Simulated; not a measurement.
A point defect in Al2GaN3. A set of calculations on one system.

Supercell: a = 6.26 Å, b = 8.28 Å, c = 10.59 Å, α = 73.79°, β = 81.50°, γ = 79.10°.

Method: DFT PBE, scalar-relativistic, plane waves, PAW.

Core electrons are frozen (PAW), so the maps are meaningful between the atoms, not at the nuclei.

### 1. The defect

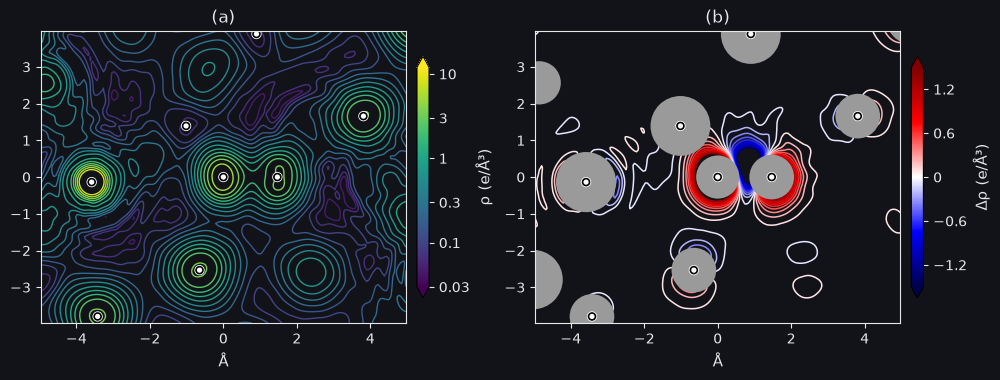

A point defect in Al2GaN3, in a 48-site supercell (relaxed): (a) valence pseudo-density and (b) its difference from the perfect crystal, on a plane through the defect site (centre) and two of its neighbours; periodic copies of the defect may show near the edges. Circles mark nuclei; grey discs cover the cores in (b).

Host space group Cm; k mesh 2×2×1, Gaussian smearing of 0.05 eV; spin-polarised. The host cell comes from a database of computed structures, not from a measurement. Periodic copies of the defect are only 6.3 Å apart, so its states may overlap. The defect started at one place with small seeded moments; other sites and spin states weren't tried.

**Which defect is it: interstitial O, an aluminium vacancy or a nitrogen vacancy?**

Interstitial O: the cell holds an extra atom off the host sites. Counted by group (filled d shells left out), the cell holds 6 valence electrons more than the perfect one, and no moment.

### 2. States near the Fermi level

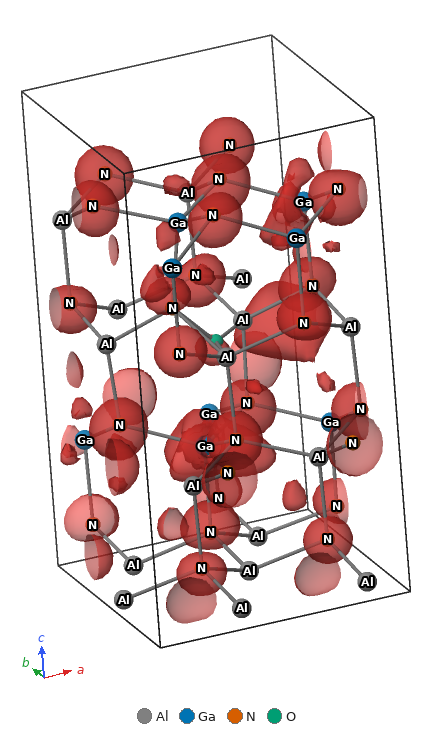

*Interstitial O in Al2GaN3 (48-site supercell, relaxed). Density of the Kohn–Sham states between +1.43 and +2.04 eV from the Fermi level (set midway between the highest filled and lowest empty level), scaled to one electron: red surface at 0.005 1/Å³, in the supercell (defect at the centre) seen slightly off an axis.*

**Describe this state.**

The state is spread over much of the cell: under 10 % lies on the four atoms within 2.0 Å of the site, out of 49. Shares are sums over atomic cells sized by the Bader volumes. Projected on a minimal set of atomic orbitals, a measure other than the cells, its character is N 2s (45 %), Al 3s (25 %) and Ga 4s (25 %). The window holds 0.5 one-electron states a cell. The perfect supercell's gap on this k mesh is 3.3 eV (semilocal functionals narrow gaps, and a coarse mesh can miss the band edges).

### 3. Changing the charge

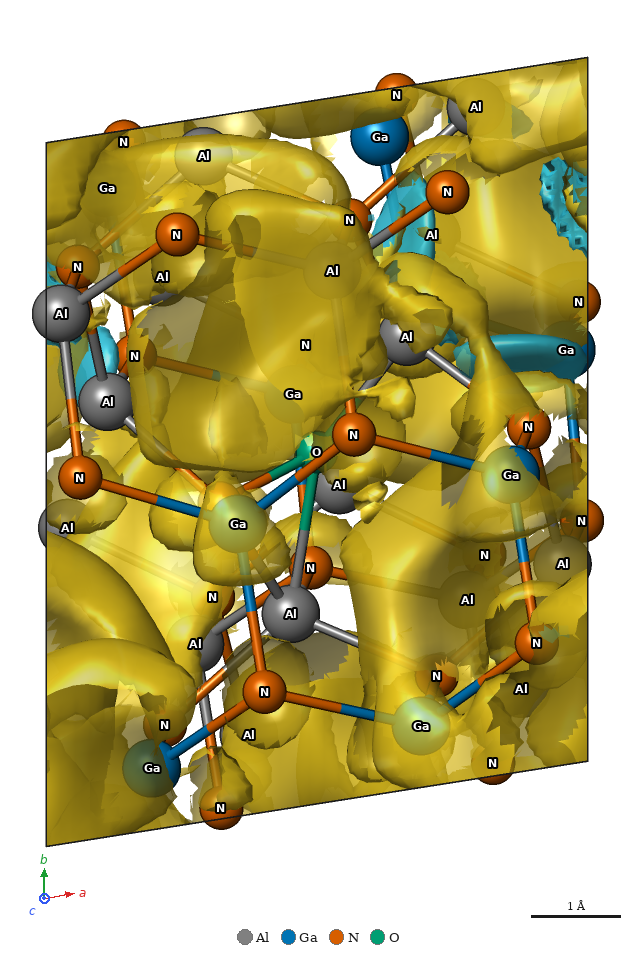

*Interstitial O in Al2GaN3 (48-site supercell, charge −1 at the neutral defect's positions). Change of density from the neutral defect, for each electron added, positive where density is gained: yellow surfaces at +0.003 and cyan ones at −0.003 1/Å³, in the supercell (defect at the centre) seen along the c axis (the regions close to the nuclei are left out). Cores are masked to 0.8 Å (Al), 0.8 Å (Ga), 0.6 Å (N) and 0.6 Å (O).*

Host space group Cm; k mesh 2×2×1, Gaussian smearing of 0.05 eV; spin-polarised; the charge is compensated by a uniform background, with no correction for the cell's size. The O atom has relaxed 0.9 Å away from where it was put; distances are from its end position. The host cell comes from a database of computed structures, not from a measurement. Periodic copies of the defect are only 6.3 Å apart, so its states may overlap. The defect started at one place with small seeded moments; other sites and spin states weren't tried.

**Does the defect hold the charge?**

The map is the change of the whole density, so it holds the host's screening as well as the carrier: under 10 % of it stands above the even share that like atoms far from the site hold, and under 10 % lies on the four atoms within 2.0 Å of the site, out of 49. The largest shares are on one N atom 3.1 Å from the site (under 10 %). Shares are sums over atomic cells sized by the Bader volumes. Neither charge state keeps a moment in this calculation; in the one with an odd electron count both spins share partly filled bands, which isn't shown to be the ground state. The charged cell has no gap at its Fermi level and the moment changes by less than the charge: the charge is exchanged largely with partly filled bands or levels, so in this small cell it isn't a clean charge state of the defect, whatever the isolated defect does.

Run times: 2.5 min (neutral defect), 5.4 s (perfect supercell), 15 s (state densities) and 2.7 min (charged defect), on 4 threads of Arm Neoverse V2, with other jobs on the host.
